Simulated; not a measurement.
## A series of single points on CdS

System: CdS (Fm-3m, 2 atoms in the cell).
Method: DFT, r2SCAN, PAW with the program's default frozen-core files, scalar-relativistic; harmonic phonons by finite displacements, no spin polarisation.

The 7 runs differ only in the geometry, by an even scaling of the cell at fixed fractional positions. The structure derives from a Materials Project entry.

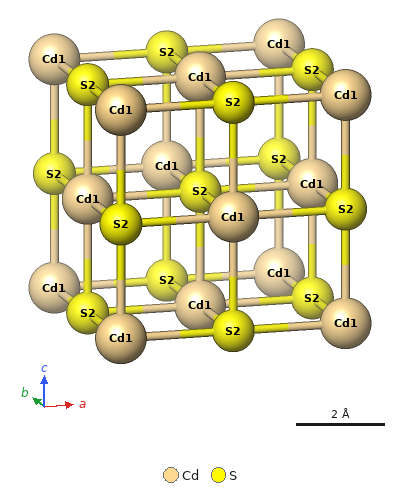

Figure 1. The structure of run 4 (ball-and-stick view of the cell 4 times as large as that of the calculation, set on its symmetry axes, seen slightly off an axis; atoms are numbered from 1 in the order of the input).

### Input of run 4
```yaml
crystal:
  lattice:
    - [2.68742919588, 2.68742919588, 0.0]
    - [-2.68742919588, 2.68742919588, 0.0]
    - [0.0, 2.68742919588, 2.68742919588]
  atoms:
    - { symbol: Cd, position: [0.0, 0.0, 0.0] }
    - { symbol: S, position: [0.5, 0.5, 0.0] }
kpoints:
  mp_grid: { grid: [8, 8, 8] }
scf:
  occupations: { method: fixed }
hamiltonian:
  xc: r2scan
  pseudopotentials: { kind: paw }
phonons:
  supercell: [1, 1, 1]
```

Command:
```bash
dft run input.yaml --threads 1 --pin off --max-ram 3072MiB --backend cpu --events-out ev --progress --plain --runs-dir out
```

Run 6 differs from it as follows:
```diff
-    - [2.68742919588, 2.68742919588, 0.0]
-    - [-2.68742919588, 2.68742919588, 0.0]
-    - [0.0, 2.68742919588, 2.68742919588]
+    - [2.72688099035, 2.72688099035, 0.0]
+    - [-2.72688099035, 2.72688099035, 0.0]
+    - [0.0, 2.72688099035, 2.72688099035]
```

### Results, with one run withheld

| run | volume per atom (Å³) | free energy per atom, from the lowest run given (meV) | gap on the mesh (eV) |
| --- | --- | --- | --- |
| 1 | 17.734 | 102.18 | 0.70 |
| 2 | 18.403 | 50.37 | 0.72 |
| 3 | 18.870 | 25.79 | 0.74 |
| 4 | 19.409 | 7.50 | 0.75 |
| 5 | 19.815 | 0.00 | 0.75 |
| 6 | 20.277 | ? | ? |
| 7 | 20.812 | 0.71 | 0.75 |

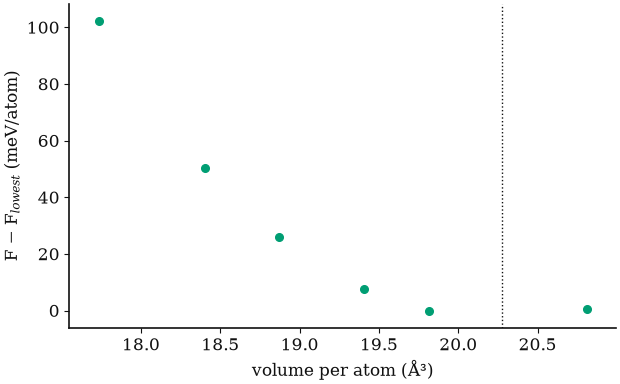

Figure 2. Free energy per atom of the runs given; the dotted line marks run 6.

What should run 6 give?

A cubic polynomial in V^(−2/3) (the Birch–Murnaghan form), fitted to the 6 runs given, misses them by at most 0.01 meV per atom. With x = V^(−2/3) − 0.13980 Å⁻², it reads F = 15.668 + 6997.9 x + 6.7079e+05 x² + 1.4021e+06 x³ (meV per atom). At run 6 it gives −2.79 meV per atom, and the run itself gives −2.79. The fit has its minimum at 20.274 Å³ per atom, where V d²F/dV² gives 82.4 GPa: the bulk modulus at this level, since symmetry fixes the shape and the positions. The gap on the mesh lies between 0.70 eV (run 1) and 0.75 eV (run 6); run 6 has 0.75 eV. These are gaps of this functional on this mesh, which can miss the band edges; they aren't the measured gap.

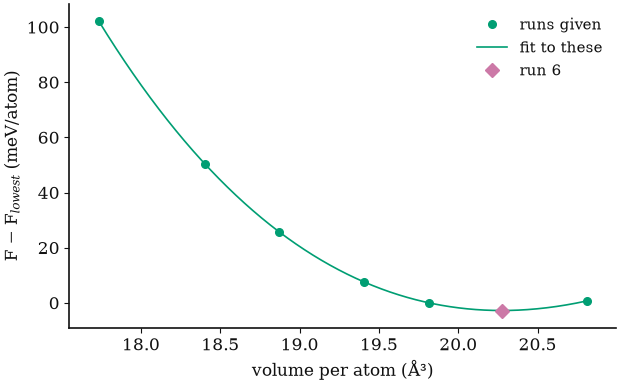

Figure 3. The fit and the withheld run.

### Output, shortened to warnings, some set-up lines, iterations and results (run 6)
```
Basis set: ecut = 500 eV, 965 PW (Γ), exchange–correlation on 150×150×150 points (125 copies of the dense FFT grid, shifted against one another)
Symmetry: 48 space group operations
k-points: 29 of 512
Initial density: superposition of atomic densities (neutral atoms: chi_scale 0, normalization atom), corrected by the library's trained network
[...]
SCF iter   1: F=—  HF=-9175.439985 eV  |F-HF|=—  |Δ(HF+E_count)|=         —  Δρ=7.57e-3  dr2=1.29e-2  dr2_τ=1.69e-2  ethr=1.77e-3  ⟨swp⟩=4.8  Hψ=2121  notcnv=0  defer=50
SCF iter   2: F=—  HF=-9175.453422 eV  |F-HF|=—  |Δ(HF+E_count)|=   1.34e-2  Δρ=3.76e-3  dr2=2.45e-3  dr2_τ=5.10e-4  ethr=4.96e-5  ⟨swp⟩=2.9  Hψ=1145  notcnv=0  defer=53
SCF iter   3: F=—  HF=-9175.454692 eV  |F-HF|=—  |Δ(HF+E_count)|=   1.27e-3  Δρ=9.30e-4  dr2=2.40e-4  dr2_τ=9.23e-6  ethr=9.44e-6  ⟨swp⟩=2.8  Hψ=803  notcnv=0  defer=54
SCF iter   4: F=—  HF=-9175.454673 eV  |F-HF|=—  |Δ(HF+E_count)|=   1.98e-5  Δρ=1.67e-4  dr2=1.21e-5  dr2_τ=1.49e-6  ethr=9.23e-7  ⟨swp⟩=2.0  Hψ=932  notcnv=0  defer=53
SCF iter   5: F=—  HF=-9175.454653 eV  |F-HF|=—  |Δ(HF+E_count)|=   1.93e-5  Δρ=3.94e-5  dr2=3.57e-7  dr2_τ=3.28e-8  ethr=4.67e-8  ⟨swp⟩=2.0  Hψ=725  notcnv=0
[... 16 lines ...]
SCF iter   3: F=—  HF=-9175.454639 eV  |F-HF|=—  |Δ(HF+E_count)|=   1.51e-7  Δρ=1.13e-5  dr2=2.44e-8  dr2_τ=3.14e-9  ethr=4.60e-10  ⟨swp⟩=2.5  Hψ=1424  notcnv=0  defer=112
SCF iter   4: F=—  HF=-9175.454639 eV  |F-HF|=—  |Δ(HF+E_count)|=   3.87e-8  Δρ=7.17e-7  dr2=1.29e-10  dr2_τ=1.98e-11  ethr=9.37e-11  ⟨swp⟩=2.0  Hψ=1534  notcnv=0  defer=112
SCF iter   5: F=—  HF=-9175.454639 eV  |F-HF|=—  |Δ(HF+E_count)|=  2.40e-10  Δρ=1.86e-7  dr2=6.98e-12  dr2_τ=6.76e-13  ethr=1.00e-12  ⟨swp⟩=6.0  Hψ=4202  notcnv=0
SCF iter   6: F=-9175.454639 eV  HF=-9175.454639 eV  |F-HF|=1.82e-12  |Δ(HF+E_count)|=  9.09e-12  Δρ=4.23e-8  dr2=7.14e-13  dr2_τ=4.10e-14  ethr=1.00e-12  ⟨swp⟩=5.0  Hψ=3951  …
SCF 4 converged in 6 iterations: F = -9175.454639 eV  dr2 = 7.14e-13
SCF converged after 2 iterations
Free energy (F): -9175.454645 eV
Harris-Foulkes:  -9175.454645 eV  (|F-HF|=7.28e-12)
Internal energy: -9175.454645 eV  (E = F + TS)
E sigma→0 (E₀):  -9175.454645 eV
Fermi energy:    9.603909 eV
--- Per-component energies (eV) ---
  E_band       = -463.232456
  E_kinetic    = 612.340458
  E_local      = -3527.163357  (includes V_loc(G=0)·N_el)
  E_nonlocal   = 64.174929
  E_hartree    = 1637.128971
  E_xc         = -260.111801
  E_vxc        = -339.836382  (∫ρ·V_xc dr)
  E_paw        = -4716.886928  (= ΣΔE_a)
  E_vpaw       = -568.336188  (= ΣTr[D̂ρ^β])
  E_aug_tail   = 0.000007  (compensation charges beyond the density's cutoff)
  E_vtau       = 21.330175  (kinetic-family band-sum trace: ∫τ·v_τ [+ j·A + Jᵃ·Aᵃ] dr)
  E_ewald      = -2984.262386
  E_core_change = -0.674537  (= ΣΔE_core)
  E_smearing   = -0.000000  (= −TS)
  E_closure    = -0.000000  (closes the sum)
  Σ components = -9175.454645   (vs F -9175.454645, Δ=0.00e0)
--- Forces (eV/Å), atoms counted from 1 ---
  atom   1  Cd    -0.00000000    -0.00000000     0.00000000
  atom   2  S      0.00000000    -0.00000000     0.00000000
  max |Σ_I F_I| component: 2.66e-29 eV/Å
--- Phonons: 2 displaced members + reference (amplitude 0.0025 Å, Σ member SCF iterations 12) ---
  symmetry images taken by strict's conditions (phonons.symmetry_images: auto; settled by no image being taken that strict refuses)
  ASR residual: 3.512e-4 → 0.000e0 eV/Å²; symmetrization residual: 1.402e-4 eV/Å²
  largest component of a force at the reference: 2.5e-29 eV/Å
  ASR residual per site (eV/Å²): 1.20e-4 3.51e-4
  Γ frequencies (cm⁻¹): 0.00 0.00 0.00 138.50 138.50 138.50
  density of states and harmonic sums: on the 20×20×23 q-mesh, interpolated from the force constants of a 1×1×1 supercell (no non-analytic term)
  largest difference from the sums on the solved wave vectors: F 6.74e-1 eV, S 9.33e-4 and C_V 2.58e-4 eV/K
  zero-point energy: 0.034059 eV/cell   skipped modes (ω ≤ 0): 3   left out of the sums: 5.43e-5 of the cell's modes: C_V's classical limit lies that fraction below 3 k_B per atom; for a crystal, a wire or a layer, F and S can be off by more, and a phonons.interpolated_qmesh denser along its …
```

Timing: 7 timed runs behind this (r2SCAN phonon) needed 13 to 17 s of wall time each (median 13 s), on one thread of Intel Xeon 6975P-C (Granite Rapids). The hosts were shared with other jobs. The program was a development build.
